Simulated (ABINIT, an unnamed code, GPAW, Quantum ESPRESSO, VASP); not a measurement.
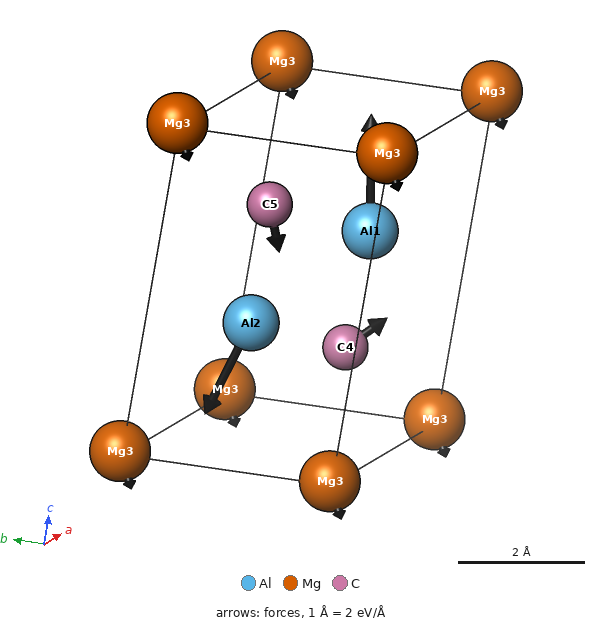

MgAl2C2 (5 atoms) with its atoms moved off their places at random, by some hundredths of an ångström. The arrows are the forces from VASP (PBE potentials, release 64 Al, Mg, C). The parent cell is a measured structure from the Crystallography Open Database.

```
Al Mg C
1.0
     3.37700    0.00000    0.00000
    -1.68850    2.92457    0.00000
     0.00000    0.00000    5.81700
Al Mg C
2 1 2
Direct
  0.64301 0.30830 0.62562
  0.32966 0.65056 0.37311
  0.02420 0.02226 0.00541
  0.66109 0.33667 0.26472
  0.32234 0.65709 0.73446
```

The same cell was run in five programs or potential sets. Alike in all runs: functional PBE; k mesh 9 × 9 × 5 on the run's cell of 5 atoms; occupations fermi-dirac, width 0.05 eV; no spin polarisation; no spin-orbit coupling. The table gives the size of the force on four of the five atoms, with the net force on the cell removed.

```tsv
program	force on Al1 (eV/Å)	force on Al2 (eV/Å)	force on C4 (eV/Å)	force on C5 (eV/Å)
VASP (PBE potentials, release 64 Al, Mg, C)	2.939	2.539	0.984	0.908
ABINIT (JTH PAW PBE v2.0)	2.939	2.540	0.983	0.908
unnamed-code LAPW (all-electron)	2.931	2.531	0.988	0.915
Quantum ESPRESSO (SSSP 1.3 efficiency)	2.955	2.555	0.973	0.892
GPAW (PAW data 1.2.1)	?	?	?	?
```

What does GPAW (PAW data 1.2.1) give?

Answer. 2.963 eV/Å on Al1, 2.562 eV/Å on Al2, 0.948 eV/Å on C4 and 0.855 eV/Å on C5. The medians of the other rows are 2.939, 2.540, 0.983, 0.908 eV/Å.

How well do the programs agree?

Answer. The force on Al1, the largest, spans 2.931 to 2.963 eV/Å. Against the median force vectors, the rows deviate by 0.013 eV/Å rms as a rule, and GPAW (PAW data 1.2.1) most, by 0.038 eV/Å. With one functional throughout, the spread comes from potentials, basis sets and numerical settings. Deviations count direction as well as size.

How long it took:

|  | VASP | ABINIT | unnamed code | Quantum ESPRESSO | GPAW |
| --- | --- | --- | --- | --- | --- |
| wall time | – | – | 60 s | – | – |
| run on | 1 core | 1 thread | 4 threads | 1 thread | 1 thread |
| processor | Intel Xeon Platinum 8559C (Emerald Rapids) | Arm Neoverse V1 | AMD EPYC 7R43 (Zen 3) | Arm Neoverse V1 | Arm Neoverse V1 |
| launch command | `mpirun -np 1 vasp_std > vasp.out` | `abinit run.abi > log 2>&1` | `dft run input.yaml --threads 4 --pin off --max-ram 12288MiB --backend cpu --events-out ev --progress --plain --runs-dir out` | `OMP_NUM_THREADS=1 pw.x -in pw.in > pw.out` | `OMP_NUM_THREADS=1 python run.py` |

Time is that of a single run on a shared host, so it is rough. A time includes anything else that the run computed. The unnamed code was a development build. The version of Quantum ESPRESSO was 7.5.
